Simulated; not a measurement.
**Ti3O: 6 runs along one coordinate**

System: Ti3O (8 atoms in the cell).
Method: DFT PBEsol, scalar-relativistic, plane waves, PAW, no spin polarisation.

The 6 runs differ only in the geometry, by a shift of atoms along one path in a fixed cell. The shift s is measured from run 4: O7 moves along the Cartesian direction (0.40, −0.70, 0.59), and O8 with it in fixed proportion. The structure derives from a Materials Project entry.

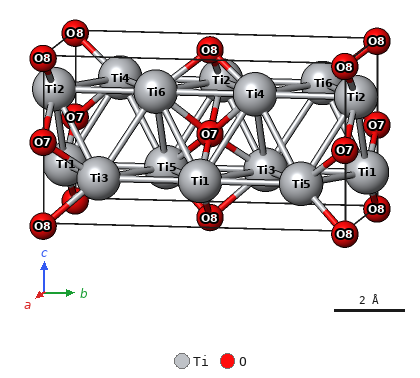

Figure 1. The structure of run 4 (ball-and-stick view of the cell 2 times as large as that of the calculation, set on its symmetry axes, seen slightly off an axis; atoms are numbered from 1 in the order of the input). An atom can appear more than once, as a periodic image.

### Input of run 4
```yaml
crystal:
  lattice:
    - [5.0654945388, 0.0, 0.0]
    - [-2.5327472694, 4.3868469533, 0.0]
    - [0.0, 0.0, 4.8458180485]
  atoms:
    - { symbol: Ti, position: [0.0, 0.6708131061, 0.75] }
    - { symbol: Ti, position: [0.0, 0.3291868939, 0.25] }
    - { symbol: Ti, position: [0.6708131061, 0.0, 0.75] }
    - { symbol: Ti, position: [0.6708131061, 0.6708131061, 0.25] }
    - { symbol: Ti, position: [0.3291868939, 0.3291868939, 0.75] }
    - { symbol: Ti, position: [0.3291868939, 0.0, 0.25] }
    - { symbol: O, position: [0.0, -0.0199642102, 0.5151617596] }
    - { symbol: O, position: [0.0, -0.0199642102, 0.0151617596] }
basis:
  ecutwfc: 420
kpoints:
  mp_grid: { grid: [12, 12, 8] }
hamiltonian:
  xc: pbesol
scf:
  occupations: { method: gaussian, width: 0.15 }
output:
  forces: true
  stress: true
  eigenvalues: true
```

Command:
```bash
dft run input.yaml --threads 2 --pin off --max-ram 5120MiB --backend cpu --events-out ev --progress --plain --runs-dir out
```

Run 2 differs from it as follows:
```diff
-    - { symbol: O, position: [0.0, -0.0199642102, 0.5151617596] }
-    - { symbol: O, position: [0.0, -0.0199642102, 0.0151617596] }
+    - { symbol: O, position: [0.0, 0.0159713682, 0.4878705923] }
+    - { symbol: O, position: [0.0, 0.0159713682, -0.0121294077] }
```

### Results, with one run withheld

```csv
run,shift s of O7 (Å),"free energy per atom, from the lowest run given (meV)",pressure (GPa),force along the path (eV/Å)
1,−0.3250,65.62,2.73,5.738
2,−0.2250,?,?,?
3,−0.0750,0.00,0.20,−1.366
4,0.0000,22.60,1.08,−3.474
5,0.0250,34.60,1.54,−4.206
6,0.0500,48.91,2.09,−4.960
```

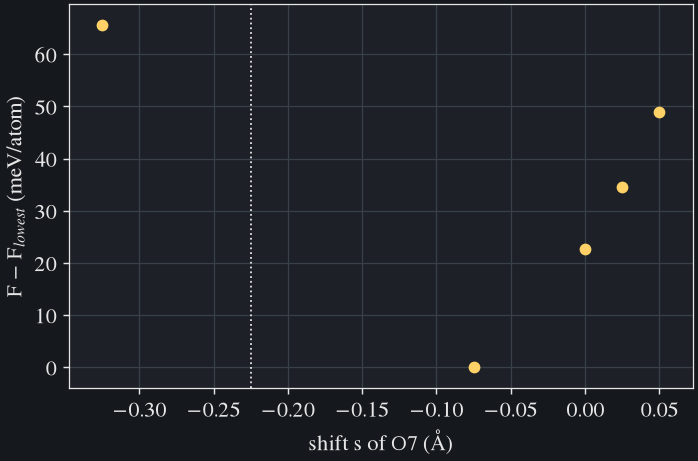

Figure 2. Free energy per atom of the runs given; the dotted line marks run 2.

Fit the runs given and predict run 2.

A cubic polynomial in the coordinate, fitted to the 5 runs given, misses them by at most 0.01 meV per atom. With x = s + 0.0650, it reads F = 1.8559 + 203.17 x + 1770.6 x² + 176.64 x³ (meV per atom). At run 2 it gives 13.95 meV per atom, and the run itself gives 12.87. The slope of the fit gives a force −dF/ds of 2.799 eV/Å along the path (summed over the atoms that move), and the printed forces give 2.759 eV/Å. The fit has its minimum at s = −0.1229 Å. The fit misses that run by 1.08 meV per atom.

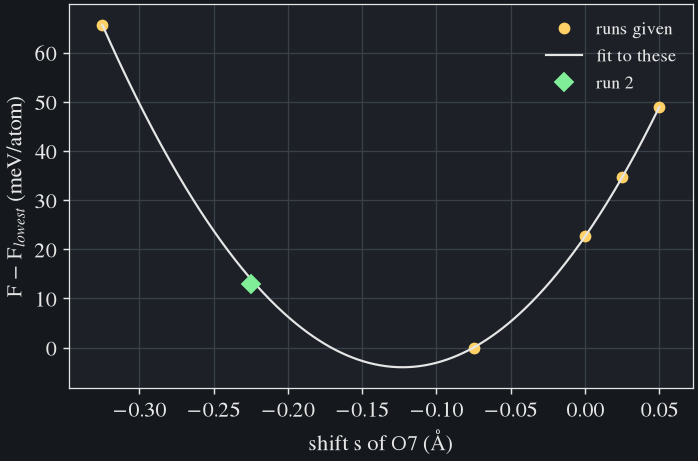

Figure 3. The fit and the withheld run.

### Output, shortened to warnings, some set-up lines, iterations and results (run 2)
```
Basis set: ecut = 420 eV, 2135 PW (Γ), exchange–correlation on 72×72×72 points (8 copies of the dense FFT grid, shifted against one another)
Symmetry: 2 space group operations
k-points: 320 of 1152 (time reversal used)
Initial density: superposition of atomic densities (neutral atoms: chi_scale 0, normalization atom), corrected by the library's trained network
[...]
SCF iter   1: F=—  HF=-15970.921926 eV  |F-HF|=—  |Δ(HF+E_count)|=         —  Δρ=9.85e-3  dr2=6.63e-2  ethr=1.77e-3  ⟨swp⟩=5.5  Hψ=61936  notcnv=0
SCF iter   2: F=—  HF=-15970.904506 eV  |F-HF|=—  |Δ(HF+E_count)|=   1.74e-2  Δρ=4.96e-3  dr2=2.08e-2  ethr=7.89e-5  ⟨swp⟩=2.1  Hψ=23441  notcnv=0  defer=33
SCF iter   3: F=—  HF=-15970.899047 eV  |F-HF|=—  |Δ(HF+E_count)|=   5.46e-3  Δρ=1.05e-3  dr2=1.84e-3  ethr=2.48e-5  ⟨swp⟩=2.0  Hψ=21151  notcnv=0  defer=33
SCF iter   4: F=—  HF=-15970.898611 eV  |F-HF|=—  |Δ(HF+E_count)|=   4.36e-4  Δρ=3.06e-4  dr2=2.23e-4  ethr=2.20e-6  ⟨swp⟩=2.0  Hψ=21140  notcnv=0  defer=33
SCF iter   5: F=—  HF=-15970.898549 eV  |F-HF|=—  |Δ(HF+E_count)|=   6.17e-5  Δρ=1.25e-4  dr2=1.28e-5  ethr=2.65e-7  ⟨swp⟩=2.0  Hψ=27091  notcnv=0  defer=33
SCF iter   6: F=—  HF=-15970.898513 eV  |F-HF|=—  |Δ(HF+E_count)|=   3.62e-5  Δρ=3.85e-5  dr2=2.29e-6  ethr=1.52e-8  ⟨swp⟩=2.1  Hψ=22921  notcnv=0  defer=63
SCF iter   7: F=—  HF=-15970.898513 eV  |F-HF|=—  |Δ(HF+E_count)|=   4.17e-7  Δρ=1.34e-5  dr2=1.39e-7  ethr=2.73e-9  ⟨swp⟩=2.0  Hψ=21582  notcnv=0  defer=64
SCF iter   8: F=-15970.898513 eV  HF=-15970.898513 eV  |F-HF|=3.50e-9  |Δ(HF+E_count)|=   3.89e-8  Δρ=2.72e-6  dr2=8.76e-9  ethr=1.19e-10  ⟨swp⟩=11.0  Hψ=58167  notcnv=0
SCF 1 converged in 8 iterations: F = -15970.898513 eV  dr2 = 8.76e-9
SCF converged after 8 iterations
Free energy (F): -15970.898513 eV
Harris-Foulkes:  -15970.898513 eV  (|F-HF|=3.50e-9)
Internal energy: -15970.842452 eV  (E = F + TS)
E sigma→0 (E₀):  -15970.870482 eV
Entropy (-TS):   -0.056061 eV (-7.008 meV/atom)
Fermi energy:    14.535342 eV
--- Per-component energies (eV) ---
  E_band       = -858.208081
  E_kinetic    = 1994.237736
  E_local      = -5505.158982  (includes V_loc(G=0)·N_el)
  E_nonlocal   = 150.361643
  E_hartree    = 2258.959003
  E_xc         = -730.330240
  E_vxc        = -922.138017  (∫ρ·V_xc dr)
  E_paw        = -6439.529978  (= ΣΔE_a)
  E_vpaw       = -1093.431437  (= ΣTr[D̂ρ^β])
  E_aug_tail   = 0.005563  (compensation charges beyond the density's cutoff)
  E_ewald      = -7700.294078
  E_core_change = 0.906882  (= ΣΔE_core)
  E_smearing   = -0.056061  (= −TS)
  E_closure    = -0.000000  (closes the sum)
  Σ components = -15970.898513   (vs F -15970.898513, Δ=0.00e0)
--- Forces (eV/Å), atoms counted from 1 ---
  atom   1  Ti    -0.28349245     0.49102332    -0.14428690
  atom   2  Ti    -0.44584131     0.77221981    -0.30215157
  atom   3  Ti    -0.45483940     0.08051407    -0.24978779
  atom   4  Ti     0.05781424     0.27487922    -0.17290933
  atom   5  Ti     0.15769247     0.43415951    -0.24978779
  atom   6  Ti    -0.26695951     0.08737101    -0.17290933
  atom   7  O      0.62811426    -1.08792581     0.65670060
  atom   8  O      0.60750038    -1.05222153     0.63513066
  max |Σ_I F_I| component: 1.96e-5 eV/Å
--- Stress (GPa, compression-positive) ---
        0.652761      -0.071977       0.273259
       -0.071977       0.735873      -0.473298
        0.273259      -0.473298       0.722808
  P = ⅓ Tr σ = 0.7038 GPa (7.038 kbar)
```

Cost: 6 timed runs behind this (PBEsol single point; inputs of 8 atoms) needed 57 to 60 s of wall time each (median 59 s), on 2 threads of AMD EPYC 7R43 (Zen 3). The hosts were shared, so the times are rough. The program was a development build.
